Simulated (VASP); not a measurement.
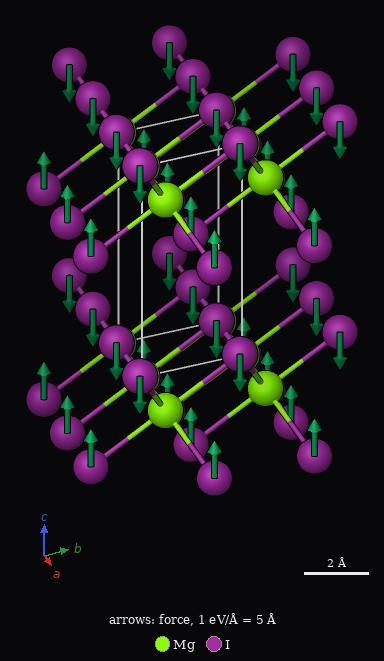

Starting geometry of solid MgI$_{2}$ (set up in P-3m1) with the computed forces as green arrows. The picture is a ball-and-stick view of the cell of the calculation, repeated 2 × 1 × 1 with one cell outlined, seen slightly off an axis.

The run lets cell and atoms move.

Level of theory: VASP 6.6.1, Kohn-Sham DFT of a periodic cell, PBE with D3(BJ), VASP PAW PBE potentials, recommended.

Input
```
  PREC = Accurate
  ENCUT = 600
  EDIFF = 1E-7
  ISMEAR = 0
  SIGMA = 0.02
  LREAL = F
  LASPH = T
  NELM = 100
  ALGO = Fast
  ISIF = 3
  LWAVE = F
  LCHARG = F
  GGA = PE
  IVDW = 12
  IBRION = 2
  NSW = 100
  EDIFFG = -0.005
```

Launched with:
```bash
cat potpaw_PBE.64/Mg/POTCAR potpaw_PBE.64/I/POTCAR > POTCAR
mpirun -np 1 vasp_std > vasp.out
```

Question: What follows when this structure is relaxed?

Answer: It isn't relaxed: the largest force vector, on I atoms, is 0.26 eV/Å. The atoms end up moving mostly along the starting forces (cosine between the two patterns 1.00). The largest moves relative to the cell, 0.032 Å, are those of I atoms. Mg stays in place. Cell: a = b 4.140 → 4.123 Å (−0.4 %), c 6.880 → 6.828 Å (−0.8 %). Volume −1.6 %. Among the contacts that change: I–Mg 2.945 → 2.911 Å. The space group stays P-3m1 (No. 164). After 12 geometry steps the energy has fallen by 4.5 meV per atom. The largest force component goes from 0.26 to 0.00077 eV/Å. Pressure: −0.94 GPa at the start and 0.00 GPa at the end.

Time and hardware: the PBE+D3(BJ) cell relaxation behind this (3 atoms in its input) took 3.2 min of wall time on one MPI rank of Intel Xeon Platinum 8559C (Emerald Rapids). The host was shared with other jobs, which can slow a run.
